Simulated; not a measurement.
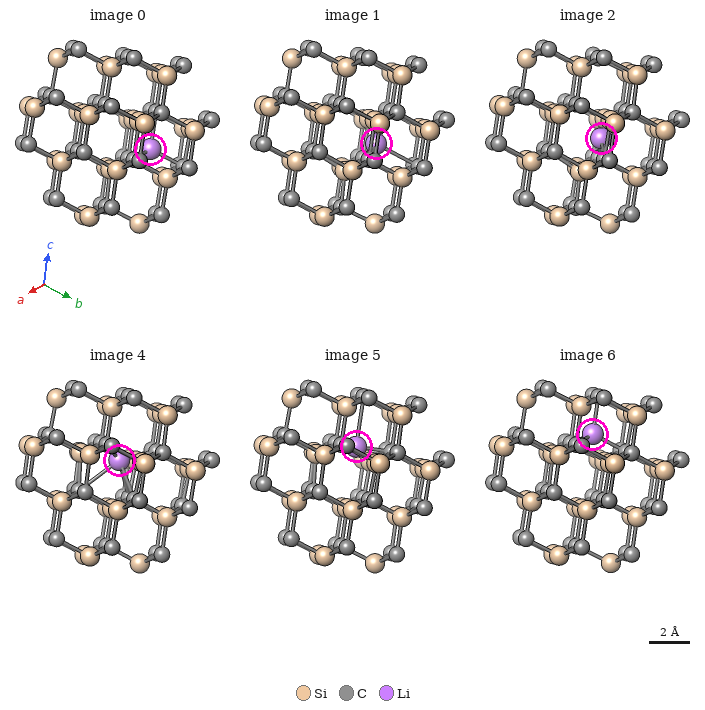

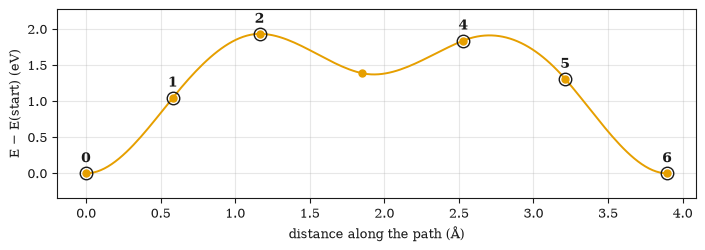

A search for the minimum-energy path of a defect cell of composition LiSi₁₆C₁₆ (cell charge +1) (33 atoms in the cell) by the nudged elastic band. Images are numbered from 0 (start) to 6 (end). A ball-and-stick model of the atoms within 5.1 Å of the middle of the path, seen slightly off an axis. The moving atom is ringed, with any periodic copies. Bonds to atoms that aren't drawn are left out.

These are results of an electronic-structure code, DFT PBE, scalar-relativistic, plane waves, PAW, not measurements. Run with plane-wave cutoff 420 eV; k-point mesh 2 × 2 × 2; Gaussian smearing 0.02 eV; 5 movable images; climbing image.

> Describe the mechanism and the energy profile.

The path has more than one stage, and so few images may leave a stage unresolved. The Li atom travels furthest, 3.10 Å from end to end, along [0 −1 1], on a path that bends up to 1.04 Å away from the straight line. At the highest image its nearest neighbour (C) is 1.86 Å away, against 1.90 Å at the start, and the surrounding atoms stand up to 0.16 Å off the mean of their end positions. The two ends have the same energy, and the highest point, image 2, lies 1.93 eV above the start. The profile has 2 maxima (images 2, 4) with a dip at image 3 (+1.39 eV), so the process runs in steps. The band converged in 11 iterations. The largest component of the band force went from 34 to 0.043 eV/Å. The climbing image converged on the top of the path. Its curvatures weren't checked.

Limits of the set-up: the periodic images lie only 7.6 Å apart, so the values are limited by the cell's size; the cell is charged, on a uniform background, and energies carry no finite-size correction.

Cost: a run of the PBE path search behind this (33 atoms in its input) took 6 min on 4 threads of Arm Neoverse V1, with a peak memory of 1.7 GiB. Command: `dft run input.yaml --threads 4 --pin off --max-ram 8192MiB --backend cpu --events-out ev --progress --plain --runs-dir out`. The host was shared with other jobs. The program was a development build.
